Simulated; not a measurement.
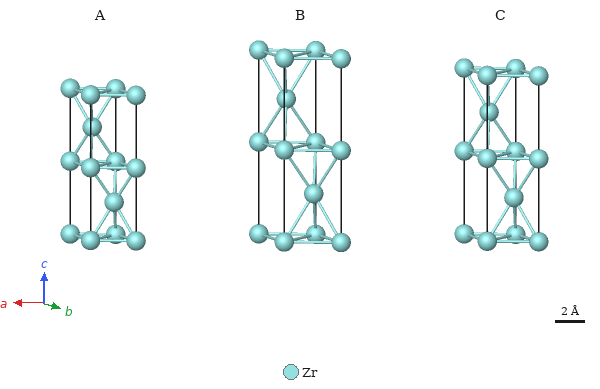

3 geometries from one relaxation of a crystal of Zr (a generated structure, set up in P6_3/mmc) (coarse preliminary run), in shuffled order. Style: ball-and-stick. Shown: the cell of the calculation, from a free direction.

Case: Pb → Zr on all its sites, cell and atoms relaxed.

Computed with DFT PBE+D3(BJ), scalar-relativistic, plane waves, PAW. Set-up: plane-wave cutoff 420 eV; k-point mesh 6 × 6 × 2; occupations gaussian; smearing width 0.1 eV; no spin polarisation; cell and atoms relaxed; force threshold 0.05 eV/Å; at most 60 steps.

### Order the frames from highest to lowest energy.

B, C, A. They are steps 0, 2, 7, at +2222 meV per atom, +806 meV per atom relative to the last. The atoms keep their places relative to the cell (all moves are under 0.005 Å). The volume changes by −49.4 %, with a = b 3.971 → 3.175 Å (−20.1 %), c 12.970 → 10.276 Å (−20.8 %). Among the contacts that change: Zr–Zr 3.971 → 3.156 Å. The space group stays P6_3/mmc (No. 194). The energy falls by 2222 meV per atom in 6 accepted moves (7 points after the start). All forces vanish by symmetry, so only the cell relaxes. Pressure: −17.36 GPa at the start and −0.01 GPa at the end. At 1 point the geometry stayed and the basis and grid were re-selected for the new cell (energy shift of 0.4 meV per atom at most each time).

Cost: the PBE+D3(BJ) cell relaxation behind this (4 atoms in its input) needed 31 s of wall time on one thread of Arm Neoverse V1, with a peak memory of 0.41 GiB. Launch command: `dft run input.yaml --threads 1 --pin off --max-ram 2560MiB --backend cpu --events-out ev --progress --plain --runs-dir out`. The host was shared with other jobs. The program was a development build.
